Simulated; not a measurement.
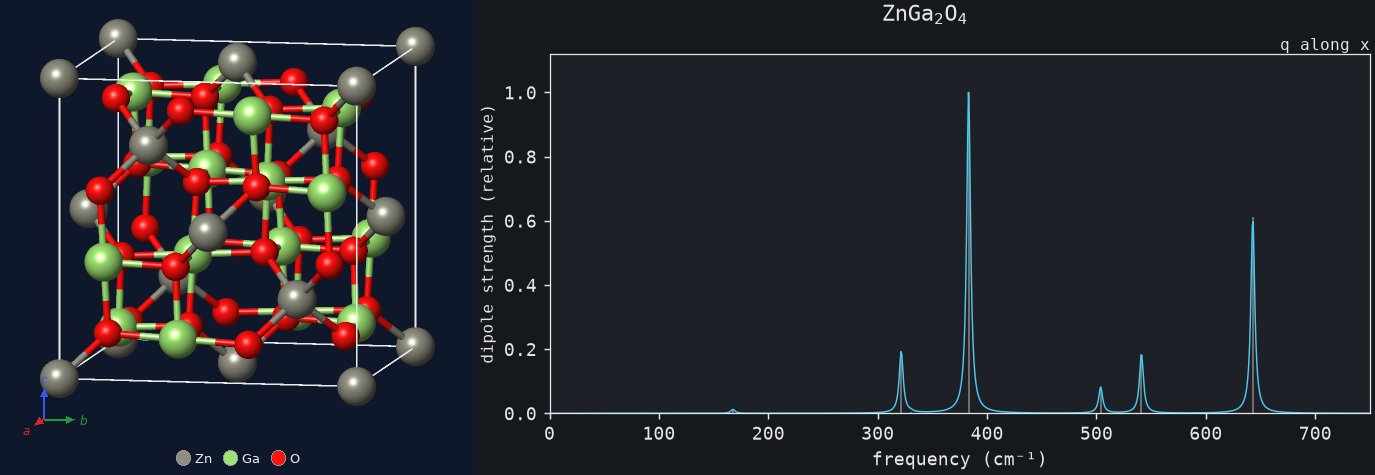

The picture above shows the polar optical modes, transverse and longitudinal, approaching the zone centre along x for ZnGa₂O₄, space group Fd-3m (No. 227). Lines are broadened by Lorentzians of 4.3 cm⁻¹ full width; the spectrum is scaled to its strongest line. The conventional cell is drawn beside the plot.

Structure:
```yaml
crystal:
  lattice:
    - [0.00000, 4.16985, 4.16985]
    - [4.16985, 0.00000, 4.16985]
    - [4.16985, 4.16985, 0.00000]
  atoms:
    - { symbol: Zn, position: [0.50000, 0.50000, 0.50000] }
    - { symbol: Zn, position: [0.75000, 0.75000, 0.75000] }
    - { symbol: Ga, position: [0.12500, 0.12500, 0.62500] }
    - { symbol: Ga, position: [0.12500, 0.62500, 0.12500] }
    - { symbol: Ga, position: [0.62500, 0.12500, 0.12500] }
    - { symbol: Ga, position: [0.12500, 0.12500, 0.12500] }
    - { symbol: O, position: [0.88631, 0.34106, 0.88631] }
    - { symbol: O, position: [0.36369, 0.36369, 0.90894] }
    - { symbol: O, position: [0.36369, 0.36369, 0.36369] }
    - { symbol: O, position: [0.90894, 0.36369, 0.36369] }
    - { symbol: O, position: [0.88631, 0.88631, 0.88631] }
    - { symbol: O, position: [0.34106, 0.88631, 0.88631] }
    - { symbol: O, position: [0.36369, 0.90894, 0.36369] }
    - { symbol: O, position: [0.88631, 0.88631, 0.34106] }
```

Computed with an electronic-structure code: optical phonons of an insulator on the approach to the zone centre along x, y and z with the field of polar modes, imaginary frequencies are negative; plane waves with PAW datasets. Level: PBEsol, no spin polarisation.

```json
{"setting": "wave cutoff", "value": "420 eV"}
{"setting": "k mesh", "value": "6×6×6"}
{"setting": "occupations", "value": "fixed"}
{"setting": "pressure", "value": "0 GPa"}
```

### Which of the stronger lines are transverse and which longitudinal?

The transverse (TO, twofold) lines lie at 321.5, 383.1 and 541.1 and the longitudinal (LO) ones at 503.8 and 642.9 cm⁻¹, the same along x, y and z by the cubic symmetry.

Timing: the PBEsol phonon run behind this took 3.4 min of wall time on 4 threads of Arm Neoverse V2, with a peak memory of 3.3 GiB. The command was `dft run input.yaml --threads 4 --pin off --max-ram 12288MiB --backend cpu --events-out ev --progress --plain --runs-dir out`. The host was shared, and the program was a development build.
